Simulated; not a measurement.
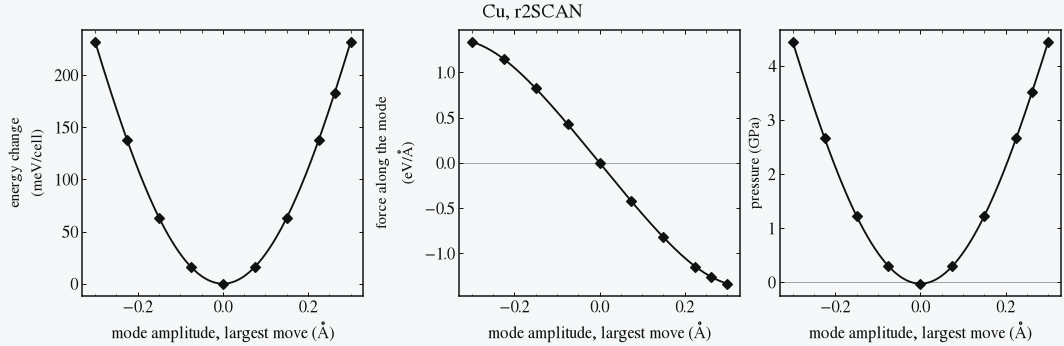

Caption: Energy change, force along the mode and pressure against mode amplitude for Cu, space group P6_3/mmc (No. 194).

The points at mode amplitude −0.225, −0.075, 0.15 and 0.3 follow from computed ones by symmetry.

The energy rises on both sides of the starting structure, which is therefore a minimum along this path. The energy change is 231.7 meV/cell at mode amplitude −0.3000 Å and 231.7 meV/cell at 0.3000 Å; the lowest computed point is at mode amplitude 0.0000 Å (0.0 meV/cell). The force along the mode falls from 1.34 eV/Å at mode amplitude −0.3000 Å to −1.34 eV/Å at 0.3000 Å, and changes sign near 0.000 Å. The pressure goes from 4.441 GPa at mode amplitude −0.3000 Å to 4.441 GPa at 0.3000 Å, not monotonically, with a low of −0.026 GPa at 0.0000 Å. The harmonic force constant k (E = k x²/2 near the start) is 5.74 eV/Å².

Method: a normal mode of the cell frozen into a crystal at growing amplitude, by plane-wave density functional theory with PAW datasets, free energies less that of the undisturbed cell, pressure positive in compression; scalar-relativistic. Level: r2SCAN, no spin polarisation.

wave cutoff 500 eV; k mesh 30×30×14; occupations Gaussian; smearing width 0.15 eV; k shift (0, 0, 0) (mesh steps); start relaxed.

Starting cell:
```yaml
crystal:
  lattice:
    - [2.53050, 0.00000, 0.00000]
    - [-1.26525, 2.19148, 0.00000]
    - [0.00000, 0.00000, 4.12986]
  atoms:
    - { symbol: Cu, position: [0.33333, 0.66667, 0.25000] }
    - { symbol: Cu, position: [0.66667, 0.33333, 0.75000] }
```

Displacement pattern for amplitude 1 (x, y, z for each atom, in the order of the cell):
```
atom      x     y     z
 Cu1  -1.00  0.00  0.00
 Cu2   1.00  0.00  0.00
```

Time and hardware: 6 of the runs behind this (r2SCAN single point; inputs of 2 atoms) needed 2.1 to 3.9 min of wall time each (median 3.4 min), on 1 to 2 threads of Intel Xeon at 2.5 GHz (Skylake/Cascade Lake). Launch command of the longest: `dft run input.yaml --threads 2 --pin off --max-ram 5120MiB --backend cpu --events-out ev --progress --plain --runs-dir out`. The hosts were shared with other jobs. The program was a development build.
